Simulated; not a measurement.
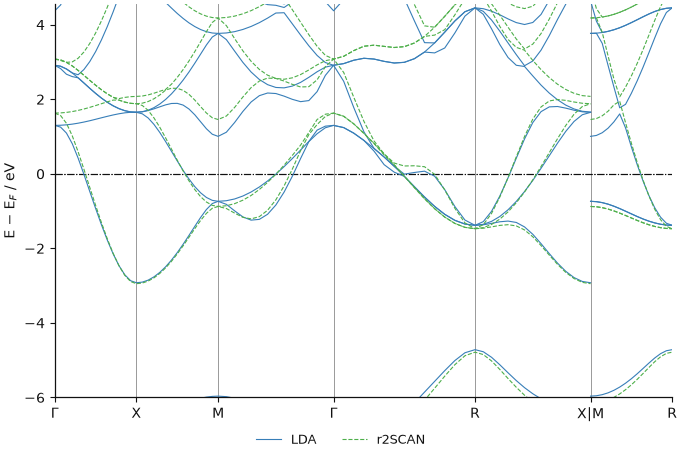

Band structures of CsCl-type SrTl, space group Pm-3m (No. 221), 2 atoms in the cell (cubic a = 4.032 Å), by two methods on the same cell. Each is counted from its own Fermi level.

### What changes from one method to the other?

Both give a metal. Levels within 1 eV of the Fermi level differ by 0.10 eV on average and by 0.26 eV at most (between Γ and R).

Settings. LDA: built-in PAW, no spin polarisation, no spin-orbit coupling, 7×7×7 k mesh, 420 eV cutoff, Fermi-Dirac smearing of 0.05 eV. r2SCAN: built-in PAW, no spin polarisation, no spin-orbit coupling, 7×7×7 k mesh, 500 eV cutoff, Fermi-Dirac smearing of 0.05 eV.

Spin-orbit coupling is left out, which matters for Tl. The PAW data sets were made with another functional.

Time and hardware: of two timed runs behind this (inputs of 2 atoms), the shorter took 3.5 s of wall time and the longer 5.9 s, on 2 threads of Intel Xeon at 2.7 GHz. The hosts were shared, and the program was a development build.
